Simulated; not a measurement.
## Single-point calculation of Sr2CuO3 (part 1 of 2)

The run: single-point calculation of Sr2CuO3 (6 atoms in the cell). Method and program: DFT PBE+U, spin-orbit coupling, plane waves, PAW, Ueff = 5 eV on Cu atom 3 d.

The structure derives from an entry of the Crystallography Open Database. It belongs to a series of runs on one base structure; here: from atoms, default search. Figures and captions count atoms from 1; the log counts them from 0 in places.

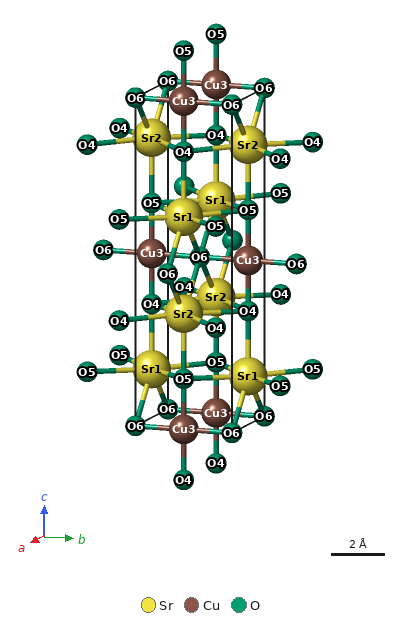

Figure 1. The structure as given in the input (ball-and-stick view of the cell 2 times as large as that of the calculation, set on its symmetry axes, seen slightly off an axis; bonded neighbours outside the cell are drawn too; atoms are numbered from 1 in the order of the input). An atom can appear more than once, as a periodic image.

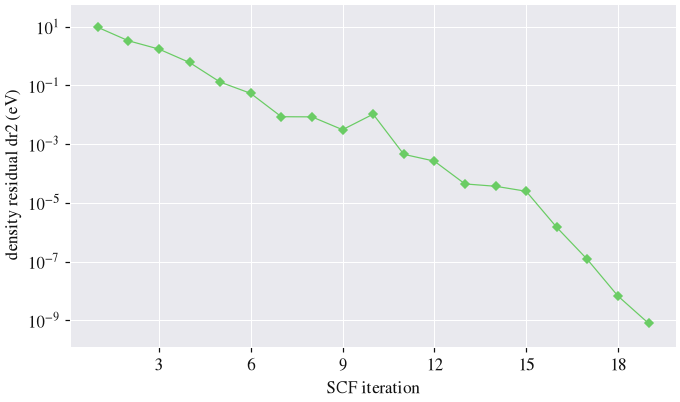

Figure 2. Convergence of the self-consistent field: density residual dr2 against the SCF iteration. The residual comes down, with one marked jump up, by a factor of about 3, at step 10.

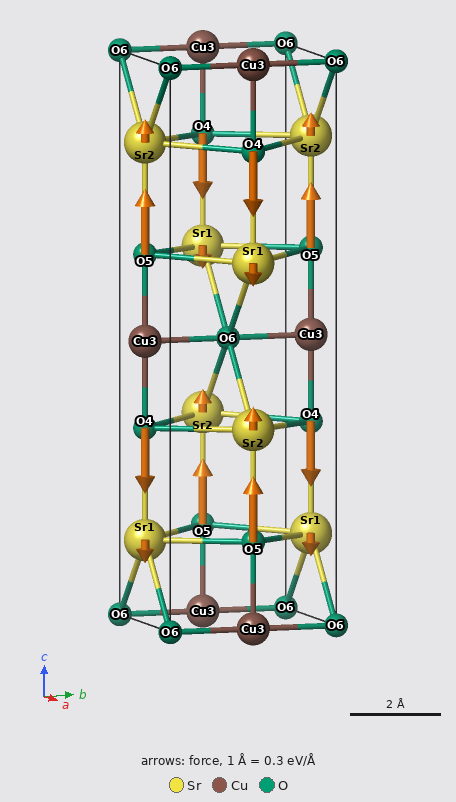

Figure 3. Forces on the atoms as orange arrows (ball-and-stick view of the cell 2 times as large as that of the calculation, set on its symmetry axes, seen slightly off an axis; atoms are numbered from 1 in the order of the input). The largest act on O4, O5 (0.44 eV/Å); Sr1, Sr2 (0.16 eV/Å). The geometry is not a stationary point of this energy.

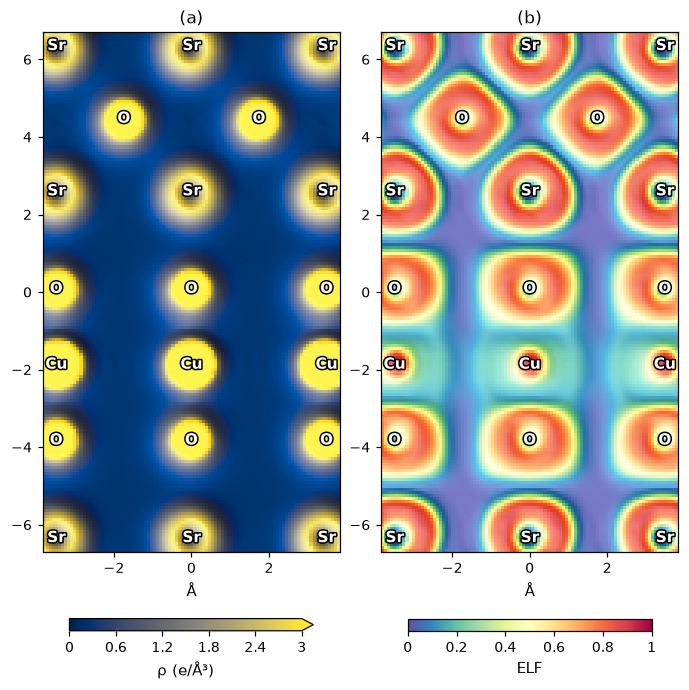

Figure 4. (a) valence electron density; (b) ELF on the (010) plane of the conventional cell. Atoms in the plane: Sr, Cu and O. Cu–O (1.95 Å): ρ is about 0.64 e/Å³ halfway; the ELF is about 0.25 at the midpoint (a polar contact without a shared pair, in a metal). Sr–O (2.52 Å): the density is about 0.25 e/Å³ at the midpoint; the ELF is about 0.10 at the midpoint (no shared pair; the contact is polar). Sr–O (2.56 Å): ρ at the midpoint is about 0.23 e/Å³; the ELF is about 0.10 at the midpoint (a polar contact without a shared pair, in a metal). Away from the nuclei the density in this plane falls to 0.02 e/Å³ at its lowest. The strong features right at Sr and Cu lie inside the PAW spheres (semicore, d or f shells) and say nothing about bonding. In a PAW calculation such maps are meaningful between the atoms, not at the nuclei.

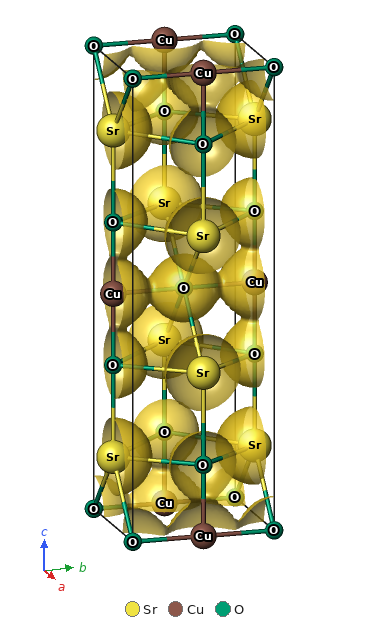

Figure 5. Isosurface of the valence charge density (pseudo) at 0.5 e/Å³ (yellow), seen slightly off an axis. Sticks mark near contacts. The outline is the cell set on symmetry axes. At this value the density is joined into chains; it holds about 80 % of the electrons treated as valence (semicore included). It is pinched off along the Sr–O (2.52 Å), Sr–O (2.56 Å) and Sr–O (2.62 Å) contacts. On the grid the lowest density along these lines, outside the cores, is 0.64 e/Å³ (Cu–O, 1.95 Å), 0.24 e/Å³ (Sr–O, 2.52 Å), 0.23 e/Å³ (Sr–O, 2.56 Å) and 0.2 e/Å³ (Sr–O, 2.62 Å).

The input and output of the run follow.

Input file:
```yaml
crystal:
  lattice:
    - [-1.74250012, 1.95600014, 6.34400044]
    - [1.74250012, -1.95600014, 6.34400044]
    - [1.74250012, 1.95600014, -6.34400044]
  atoms:
    - { symbol: Sr, position: [0.1476, 0.6476, 0.5] }
    - { symbol: Sr, position: [0.8524, 0.3524, 0.5] }
    - { symbol: Cu, position: [0.5, 0.0, 0.5], spin: 1.0, spin_axis: [0.0, 0.0, 1.0] }
    - { symbol: O, position: [0.346, 0.846, 0.5] }
    - { symbol: O, position: [0.654, 0.154, 0.5] }
    - { symbol: O, position: [0.0, 0.0, 0.0] }
basis:
  ecutwfc: 420
  ecutrho_ratio: 4
kpoints:
  mp_grid: { grid: [7, 7, 7] }
hamiltonian:
  xc: pbe
  hubbard: { sites: [{ site: 2, l: d, u_eff: 5.0 }] }
scf:
  occupations: { method: gaussian, width: 0.05 }
output:
  forces: true
  stress: true
  eigenvalues: true
  populations: true
  hubbard: { sites: [{ site: 2, l: d }] }
  write_density: true
  write_potential: true
  elf: true
  volumetric_format: npy
magnetization:
  noncollinear: true
  spin_orbit: true
```

Run as:
```bash
dft run input.yaml --threads 8 --pin off --max-ram 12288MiB --backend cpu --events-out ev --progress --plain --runs-dir out
```

Log:
```
Warning: output.stress: scf.convergence.dr2_threshold = 1e-7 eV (the SCF's general default) is looser than the 6e-10 eV advised for a printed stress (1e-10 eV for each atom of the cell: 6). What an SCF threshold leaves in a stress goes as its square root, and in the free energy as the threshold itself, and one threshold admits the most on a small cell: of the crystals measured, under no hybrid functional and no lock of the moments, on runs that ended without the residual-converged pass, on stresses that held no estimate of that error, the worst erred by over 100 MPa in a component at 1e-7 eV an atom and by under 5 at 1e-10. Set scf.convergence.dr2_threshold to 6e-10 eV or tighter. The threshold is an SCF's pass mark: one that does not reach it within its budget of iterations ends unconverged, or closes short of it on a stop that the run arms, and scf.convergence.dr2_threshold's page says what that costs each kind of run
basis.fft_grid_basis auto: the FFT boxes are laid along the combinations [[1, -1, 0], [0, 1, 0], [0, 1, 1]] of the cell's own vectors, 5.239, 6.864 and 3.485 Å long. The dense box has 36×48×24 points. Along the cell's own vectors, as sized, it would have 48×48×48, 2.67 times as many. Of the 4 symmetry operations that the crystal satisfies within crystal.symmetry.tolerance (time reversal apart; of a slab, those that keep its plane) the dense box along the cell's own vectors carries 4, and the one as laid loses 2 of those. basis.fft_grid_basis: typed keeps the cell's own vectors: state it where this run's energies or levels are differenced outside the engine with another run's, or held beside a run that keeps those vectors. Those combinations have planes normal to reciprocal vector 3, as the cell's own vectors have. Each planar average written beside output.write_density, output.write_potential has a row for each plane of the box: 24. The volumetric files lie along those combinations, not along the cell's own vectors: a cube or XSF file states them, and fields.json those of NumPy files.
Sr: projections on atomic orbitals take those of the free atom [Ar 3d10] 4s2 4p6 5s2, of charge +0.00 (hamiltonian.pseudopotentials.projection_atoms); the dataset's partial waves leave at most 1.1e-8 of an orbital's norm unspanned inside its sphere
Cu: projections on atomic orbitals take those of the free atom [Ne] 3s2 3p6 3d10 4s1, of charge +0.00 (hamiltonian.pseudopotentials.projection_atoms); the dataset's partial waves leave at most 2.0e-9 of an orbital's norm unspanned inside its sphere
O: projections on atomic orbitals take those of the free atom [He] 2s2 2p4, of charge +0.00 (hamiltonian.pseudopotentials.projection_atoms); the dataset's partial waves leave at most 1.5e-11 of an orbital's norm unspanned inside its sphere
Engine: dft, aarch64-unknown-linux-gnu
Pseudopotentials: kind: paw_fr
Pseudopotential: Sr, paw_fr, valence charge 10, recommended cutoff 420 eV (normal), Sr.paw#standard-fr
Pseudopotential: Cu, paw_fr, valence charge 19, recommended cutoff 420 eV (normal), Cu.paw#standard-fr
Pseudopotential: O, paw_fr, valence charge 6, recommended cutoff 420 eV (normal), O.paw#standard-fr
Functional definition: PBE
  parameter kappa = 0.804
  parameter beta = 0.06672455060314922
  exchange = pbe_x(kappa = kappa, mu = beta*pi^2/3)
  correlation = pbe_c(beta = beta)
Crystal: 6 atoms, lattice volume = 86.490 Å³
Basis set: ecut = 420 eV, 1699 PW (Γ), FFT grids on a1−a2, a2, a2+a3, exchange–correlation on 72×96×48 points (8 copies of the dense FFT grid, shifted against one another)
Bands: 70, of which v1, the nominal top of the filled ones, is band 57 counted from 1 (56 counted from 0)
Symmetry: 4 space group operations + 4 with time reversal
Magnetic group: BNS 71.536 (UNI 634), of the structure as read, at distance tolerance 4.4e-5 Å
k-points: 64 of 343 (time reversal used)
Projection manifold: j_resolved (fully-relativistic pseudo-atomic orbitals)
Non-local potential: Sr, projectors of the file, l = 0: 3, l = 1: 4, l = 2: 4
Non-local potential: Cu, projectors of the file, l = 0: 3, l = 1: 4, l = 2: 6, l = 3: 2
Non-local potential: O, projectors of the file, l = 0: 2, l = 1: 4, l = 2: 2
PAW form: soft (Blöchl's): semilocal exchange-correlation on the pseudo side does not see the compensation charge
PAW one-centre angular grid: Sr, 110 points (default); XC on 64 Gauss nodes
PAW one-centre angular grid: Cu, 590 points (default); XC on 64 Gauss nodes
PAW one-centre angular grid: O, 110 points (default); XC on 64 Gauss nodes
Initial density: superposition of atomic densities (chi_scale 0.1, normalization cell, long waves kept (reshape's long-wave potential 0.07 eV rms))
Starting moments: Σ|m| = 1 μB on 1 of 6 sites
Initial wavefunctions: pseudopotential atomic-orbital guess
Functional: x = pbe(κ = 0.804, μ = 0.2195149727645171), c = pbe(β = 0.06672455060314922)
```

Time and hardware: the run behind this (6 atoms in its input) took 35 s of wall time on 8 threads of Arm Neoverse V2, with a peak memory of 1.8 GiB. The host was shared with other jobs. The program was a development build.
